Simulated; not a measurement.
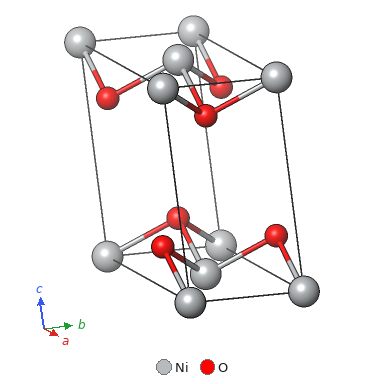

System: NiO₂, space group C2/m (No. 12). The picture shows the conventional cell.

The given structure:
```
Ni O
1.0
     2.40443   -1.38828   -0.00131
     2.40443    1.38828   -0.00131
    -1.58800    0.00000    4.61337
Ni O
1 2
Cartesian
  0.0000 0.0000 0.0000
  3.2064 0.0000 0.9372
  0.0145 0.0000 3.6735
```

Input of one of the runs behind the figure:
```
crystal:
  lattice:
    - [2.4042131335, -1.3880572634, 0.0013977753]
    - [2.4042131335, 1.3880572634, 0.0013977753]
    - [-1.5826453162, 0.0, 4.6294552391]
  atoms:
    - { symbol: Ni, position: [0.0, 0.0, 0.0] }
    - { symbol: O, position: [0.7333545714, 0.7333545714, 0.2030040008] }
    - { symbol: O, position: [0.2666454286, 0.2666454286, 0.7969959992] }
basis:
  ecutwfc: 500
kpoints:
  mp_grid: { grid: [12, 12, 6] }
hamiltonian:
  xc: r2scan
scf:
  occupations: { method: gaussian, width: 0.02 }
output:
  forces: true
  stress: true
  eigenvalues: true
relax:
  adjacent_minimum: "off"
  f_tol: 0.005
  max_steps: 80
  cell: { stress_tol: 0.05 }
```

How it was computed, with an electronic-structure code: third-order Birch-Murnaghan fit to density functional energies at scaled volumes of the given relaxed cell, shape and atoms relaxed at each volume (as far as symmetry leaves them free); energies count from the fitted minimum; plane waves with PAW datasets, Γ-centred k mesh. Level: r2SCAN, no spin polarisation.

```json
{"setting": "wave cutoff", "value": "500 eV"}
{"setting": "k mesh", "value": "12×12×6"}
{"setting": "occupations", "value": "Gaussian"}
{"setting": "smearing width", "value": "0.02 eV"}
```

Describe the result: the energy above the minimum, pressure and gap on the k mesh against volume. The volume takes the values 9.649, 9.957, 10.264, 10.572, 10.880 Å³/atom.

A third-order Birch–Murnaghan fit gives V0 = 10.26 Å³/atom, B0 = 22 GPa. The energy above the minimum is 3.6 meV/atom at volume 9.649 Å³/atom and 1.7 meV/atom at 10.880 Å³/atom; the lowest computed point is at volume 10.264 Å³/atom (0.0 meV/atom). The pressure falls from 2.36 GPa at volume 9.649 Å³/atom to −0.68 GPa at 10.880 Å³/atom, and changes sign near 10.27 Å³/atom. The gap on the k mesh stays open and runs from 1.394 eV at volume 9.649 Å³/atom to 1.572 eV at 10.880 Å³/atom.

```
volume (Å³/atom)  energy above the minimum (meV/atom)  pressure (GPa)  gap on the k mesh (eV)
           9.649                                  3.6            2.36                   1.394
           9.957                                  0.7            0.87                   1.436
          10.264                                  0.0            0.01                   1.483
          10.572                                  0.5           -0.47                   1.529
          10.880                                  1.7           -0.68                   1.572
```

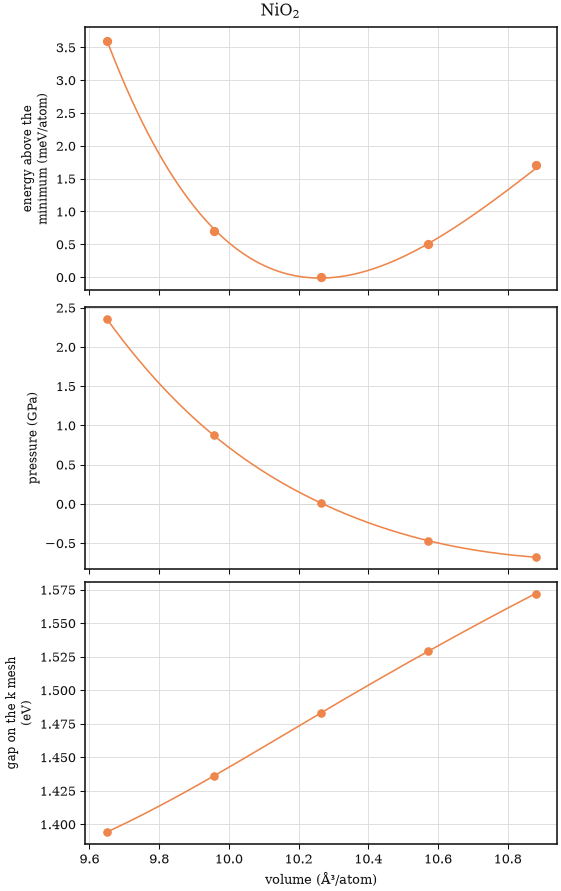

Note: pressure derivative unusual; run without spin, though Ni often carries a moment.

Wall-clock times with 3 atoms in the input, where recorded: r2SCAN cell relaxation, 37 s; r2SCAN fixed-volume relaxation (4 runs), 42 to 50 s each. They ran on one thread (processor not recorded). Each time covers all that its run computed. The program was a development build.
